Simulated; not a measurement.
Zn$_{16}$Se$_{15}$O (cell with a defect)

```
Zn O Se
1.0
     5.63325   -5.63325    5.63325
    -5.63325    5.63325    5.63325
    -5.63325   -5.63325   -5.63325
Zn O Se
16 1 15
Cartesian
  -3.0301 3.0301 5.8467
  -5.6361 -2.8463 2.8463
  -2.7869 -2.8194 5.6036
  0.2135 -0.2135 0.2135
  -3.0301 -5.8467 -3.0301
  -5.6629 2.7869 2.8195
  2.8464 -2.8464 5.6304
  -0.0297 -5.6304 -0.0297
  2.8464 -5.6304 2.8464
  -5.6629 -2.8195 -2.7869
  -0.0297 0.0297 5.6304
  -2.8138 -2.8464 -0.0297
  -2.7869 -5.6036 2.8194
  0.2135 -2.6031 2.6031
  -0.0028 -5.6036 5.6036
  -2.8138 0.0297 2.8464
  1.4083 -1.4083 1.4083
  -1.4709 -7.0343 -1.4709
  1.4083 -7.0416 1.4083
  -1.3457 1.3457 1.4010
  -4.2177 -4.2875 -1.4709
  -1.3457 -1.4010 -1.3457
  1.4083 -1.4083 7.0416
  -1.3457 -4.1624 1.4156
  1.4010 -4.1624 4.1624
  -7.1041 -1.4156 -1.3457
  -1.4709 1.4709 7.0343
  -4.2249 -1.4083 1.4083
  -4.2322 -4.2875 4.2875
  -1.3457 -1.4156 4.1624
  -7.1041 1.3457 1.4156
  -4.2177 1.4709 4.2875
```

Method: DFT PBEsol, scalar-relativistic, plane waves, PAW.

Core electrons are frozen (PAW), and the valence fields are smoothed inside the atomic spheres.

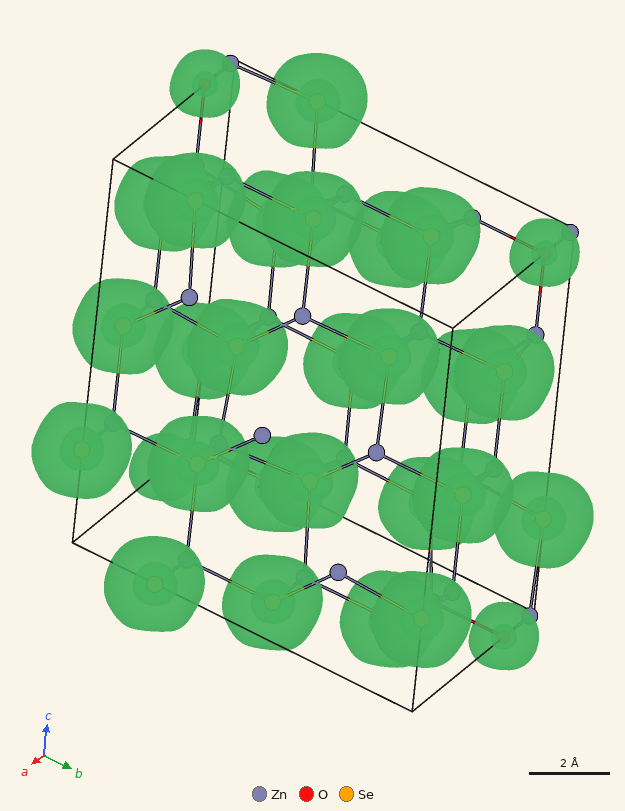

Figure 1. Isosurface of the electron localisation function at 0.65 (green), seen slightly off an axis. Core shells and regions of very low density are left out. Sticks mark near contacts.

Question: Describe the localisation domains.

Answer: The surface consists of one region wrapped around O (its valence shell) and 15 regions wrapped around Se (the valence shell of each), counted in one cell of 32 atoms. Regions shared between cells count once. Profiles from the grid: Zn–O (2.07 Å): the ELF peaks at about 0.85 in the valence shell of O, 0.6 Å from its nucleus, and is about 0.25 at the midpoint; no shared electron pair shows on this line. Zn–Se (2.44 Å): the ELF is about 0.60 at the midpoint.

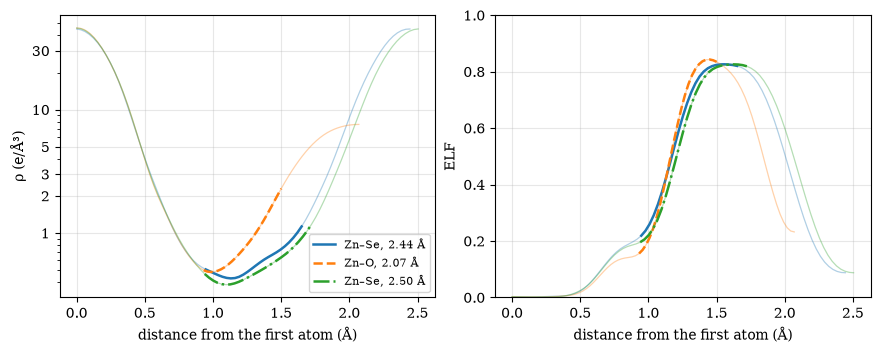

Figure 2. Valence pseudo-density and electron localisation function along straight lines between neighbouring atoms. Thin, pale parts lie inside the atomic spheres.

Question: Compare the contacts.

Answer: Zn–Se (2.44 Å): ρ at the midpoint is about 0.46 e/Å³; the ELF is about 0.60 at the midpoint.
Zn–O (2.07 Å): ρ at the midpoint is about 0.49 e/Å³; the ELF peaks at about 0.85 in the valence shell of O, 0.6 Å from its nucleus, and is about 0.25 at the midpoint; no shared electron pair shows on this line.
Zn–Se (2.50 Å): the density is about 0.43 e/Å³ at the midpoint, with its minimum of 0.38 e/Å³ about 1.1 Å from Zn; the ELF is about 0.60 at the midpoint.

Question: Metal or insulator at this level of theory?

Answer: It is gapped, with a Kohn–Sham gap of 2.1 eV on the k-point mesh (the band edges may lie off the mesh, which would make the gap smaller).

Cost: the PBEsol relaxation behind this (32 atoms in its input) took 68 s of wall time on 8 threads of Arm Neoverse V1, with a peak memory of 2.2 GiB. The command was `dft run input.yaml --threads 8 --pin off --max-ram 16384MiB --backend cpu --events-out ev --progress --plain --runs-dir out`. The host was shared, and the program was a development build.
